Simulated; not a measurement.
# Energy of SnS along an even scaling of the cell

System: SnS (8 atoms in the cell).
Method: Kohn-Sham DFT of a periodic cell, PBEsol, built-in PAW, no spin polarisation.

The 6 runs differ only in the geometry, by an even scaling of the cell at fixed fractional positions. The structure derives from an entry of the Crystallography Open Database.

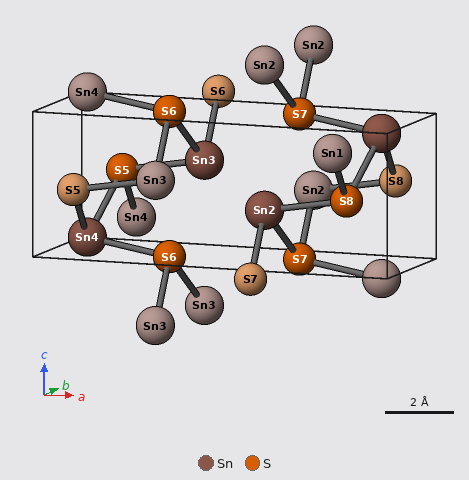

Figure 1. The structure of run 4 (ball-and-stick view of the cell of the calculation, seen slightly off an axis; neighbours outside the cell are drawn fainter; atoms are numbered from 1 in the order of the input).

## Input of run 4
```yaml
crystal:
  lattice:
    - [11.2741743471, 0.0, 0.0]
    - [0.0, 4.013404743, 0.0]
    - [0.0, 0.0, 4.3627028232]
  atoms:
    - { symbol: Sn, position: [0.8806, 0.75, 0.8802] }
    - { symbol: Sn, position: [0.6194, 0.25, 0.3802] }
    - { symbol: Sn, position: [0.3806, 0.75, 0.6198] }
    - { symbol: Sn, position: [0.1194, 0.25, 0.1198] }
    - { symbol: S, position: [0.1492, 0.75, 0.5207] }
    - { symbol: S, position: [0.3508, 0.25, 0.0207] }
    - { symbol: S, position: [0.6492, 0.75, 0.9793] }
    - { symbol: S, position: [0.8508, 0.25, 0.4793] }
hamiltonian:
  xc: pbesol
  pseudopotentials: { kind: paw }
kpoints:
  mp_grid: { grid: [3, 7, 6] }
scf:
  occupations: { method: fermi_dirac, width: 0.05 }
output:
  forces: true
  stress: true
  eigenvalues: true
```

Command:
```bash
dft run input.yaml --threads 2 --pin off --max-ram 5120MiB --backend cpu --events-out ev --progress --plain --runs-dir out
```

Run 2 differs from it as follows:
```diff
-    - [11.2741743471, 0.0, 0.0]
-    - [0.0, 4.013404743, 0.0]
-    - [0.0, 0.0, 4.3627028232]
+    - [11.1248299498, 0.0, 0.0]
+    - [0.0, 3.9602408045, 0.0]
+    - [0.0, 0.0, 4.3049118752]
```

## Results, with one run withheld

| run | volume per atom (Å³) | free energy per atom, from the lowest run given (meV) | pressure (GPa) | gap on the mesh (eV) |
| --- | --- | --- | --- | --- |
| 1 | 23.224 | 2.62 | 1.77 | 0.79 |
| 2 | 23.708 | ? | ? | ? |
| 3 | 24.192 | 0.00 | −0.81 | 0.89 |
| 4 | 24.675 | 4.12 | −1.90 | 0.94 |
| 5 | 25.159 | 11.37 | −2.88 | 0.99 |
| 6 | 25.643 | 21.44 | −3.77 | 1.02 |

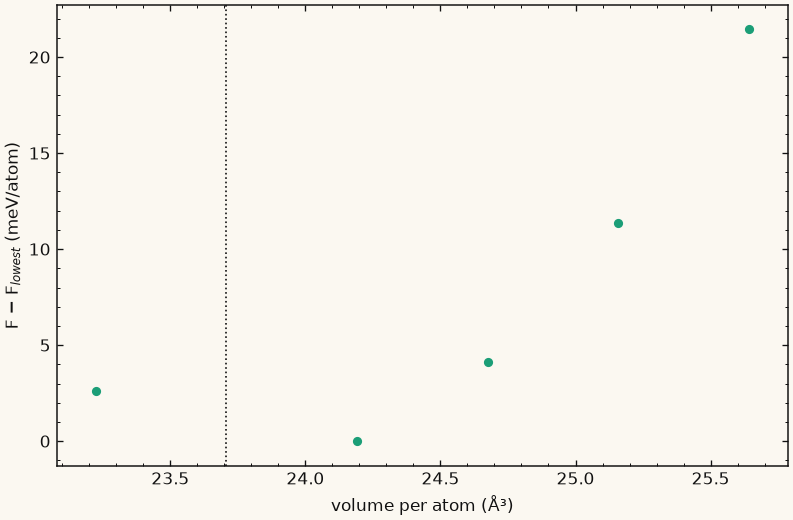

Figure 2. Free energy per atom of the runs given; the dotted line marks run 2.

Fit the runs given and predict run 2.

A cubic polynomial in V^(−2/3) (the Birch–Murnaghan form), fitted to the 5 runs given, misses them by under 0.01 meV per atom. With x = V^(−2/3) − 0.11837 Å⁻², it reads F = 2.7888 − 3186.7 x + 6.9822e+05 x² + 1.044e+06 x³ (meV per atom). At run 2 it gives −0.64 meV per atom, and the run itself gives −0.63. The slope of the fit gives a pressure −dF/dV of 0.41 GPa there, and the run prints 0.41 GPa. The fit has its minimum at 23.865 Å³ per atom, where V d²F/dV² gives 61.3 GPa. Cell shape and fractional positions are held, so this is the stiffness under even scaling; the relaxed bulk modulus wasn't computed and can be far lower in a crystal of layers, chains or molecules like this one. The gap on the mesh goes, without turning, from 0.79 eV in run 1 to 1.02 eV in run 6; run 2 has 0.84 eV. These are gaps of this functional on this mesh, which can miss the band edges; they aren't the measured gap.

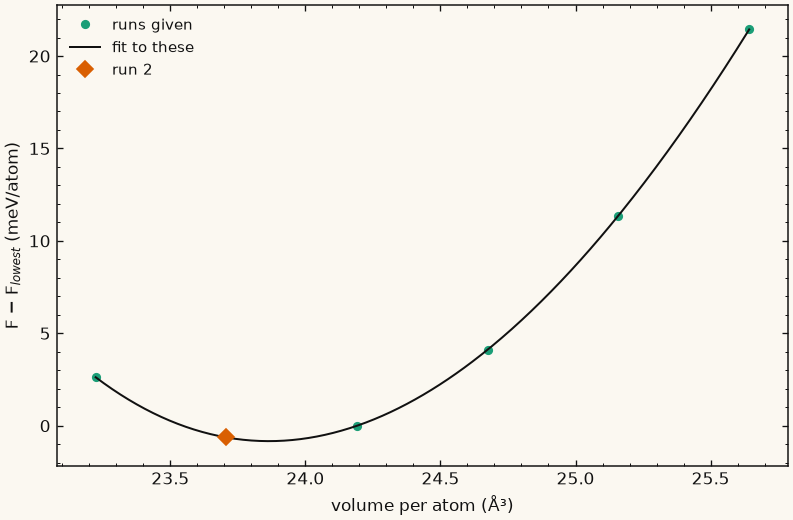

Figure 3. The fit and the withheld run.

## Output, shortened to warnings, some set-up lines, iterations and results (run 2)
```
Basis set: ecut = 420 eV, 3703 PW (Γ), exchange–correlation on 150×54×60 points (8 copies of the dense FFT grid, shifted against one another)
Symmetry: 8 space group operations
k-points: 32 of 126
Initial density: superposition of atomic densities (neutral atoms: chi_scale 0, normalization atom), corrected by the library's trained network
[...]
SCF iter   1: F=—  HF=-27342.594424 eV  |F-HF|=—  |Δ(HF+E_count)|=         —  Δρ=5.59e-3  dr2=1.09e-1  ethr=1.77e-3  ⟨swp⟩=7.3  Hψ=6422  notcnv=0  defer=2
SCF iter   2: F=—  HF=-27342.561904 eV  |F-HF|=—  |Δ(HF+E_count)|=   3.25e-2  Δρ=1.64e-3  dr2=5.32e-3  ethr=1.37e-4  ⟨swp⟩=2.0  Hψ=2322  notcnv=0  defer=59
SCF iter   3: F=—  HF=-27342.560592 eV  |F-HF|=—  |Δ(HF+E_count)|=   1.31e-3  Δρ=5.88e-4  dr2=5.71e-4  ethr=6.65e-6  ⟨swp⟩=2.3  Hψ=2606  notcnv=0  defer=59
SCF iter   4: F=—  HF=-27342.560619 eV  |F-HF|=—  |Δ(HF+E_count)|=   2.64e-5  Δρ=1.93e-4  dr2=6.71e-5  ethr=7.14e-7  ⟨swp⟩=1.1  Hψ=1517  notcnv=0  defer=59
SCF iter   5: F=—  HF=-27342.560572 eV  |F-HF|=—  |Δ(HF+E_count)|=   4.71e-5  Δρ=2.70e-5  dr2=1.30e-6  ethr=8.39e-8  ⟨swp⟩=2.4  Hψ=2008  notcnv=0  defer=59
SCF iter   6: F=-27342.560572 eV  HF=-27342.560572 eV  |F-HF|=3.32e-8  |Δ(HF+E_count)|=   8.16e-7  Δρ=6.13e-6  dr2=6.91e-8  ethr=1.25e-10  ⟨swp⟩=10.6  Hψ=7715  notcnv=0
SCF 1 converged in 6 iterations: F = -27342.560572 eV  dr2 = 6.91e-8
SCF converged after 6 iterations
Free energy (F): -27342.560572 eV
Harris-Foulkes:  -27342.560572 eV  (|F-HF|=3.32e-8)
Internal energy: -27342.560558 eV  (E = F + TS)
E sigma→0 (E₀):  -27342.560565 eV
Entropy (-TS):   -0.000014 eV (-0.002 meV/atom)
Fermi energy:    8.856059 eV
--- Per-component energies (eV) ---
  E_band       = -391.700847
  E_kinetic    = 1170.598320
  E_local      = -4243.623454  (includes V_loc(G=0)·N_el)
  E_nonlocal   = -8.090627
  E_hartree    = 2425.799499
  E_xc         = -1904.202017
  E_vxc        = -739.538571  (∫ρ·V_xc dr)
  E_paw        = -18587.366508  (= ΣΔE_a)
  E_vpaw       = -1422.645594  (= ΣTr[D̂ρ^β])
  E_aug_tail   = 0.000004  (compensation charges beyond the density's cutoff)
  E_ewald      = -6197.062931
  E_core_change = 1.387156  (= ΣΔE_core)
  E_smearing   = -0.000014  (= −TS)
  E_closure    = -0.000000  (closes the sum)
  Σ components = -27342.560572   (vs F -27342.560572, Δ=0.00e0)
--- Forces (eV/Å), atoms counted from 1 ---
  atom   1  Sn     0.14818198     0.00000000     0.09564685
  atom   2  Sn    -0.14818198     0.00000000     0.09564685
  atom   3  Sn     0.14818198     0.00000000    -0.09564685
  atom   4  Sn    -0.14818198     0.00000000    -0.09564685
  atom   5  S     -0.12955280     0.00000000     0.09340884
  atom   6  S      0.12955280     0.00000000     0.09340884
  atom   7  S     -0.12955280     0.00000000    -0.09340884
  atom   8  S      0.12955280     0.00000000    -0.09340884
  max |Σ_I F_I| component: 2.78e-17 eV/Å
--- Stress (GPa, compression-positive) ---
        0.622787       0.000000       0.000000
        0.000000       0.418804       0.000000
        0.000000       0.000000       0.189290
  P = ⅓ Tr σ = 0.4103 GPa (4.103 kbar)
```

Cost: 6 timed runs behind this (PBEsol single point; inputs of 8 atoms) took 10 to 11 s of wall time each (median 11 s), on 2 threads of Arm Neoverse V1. The hosts were shared, so the times are rough. The program was a development build.
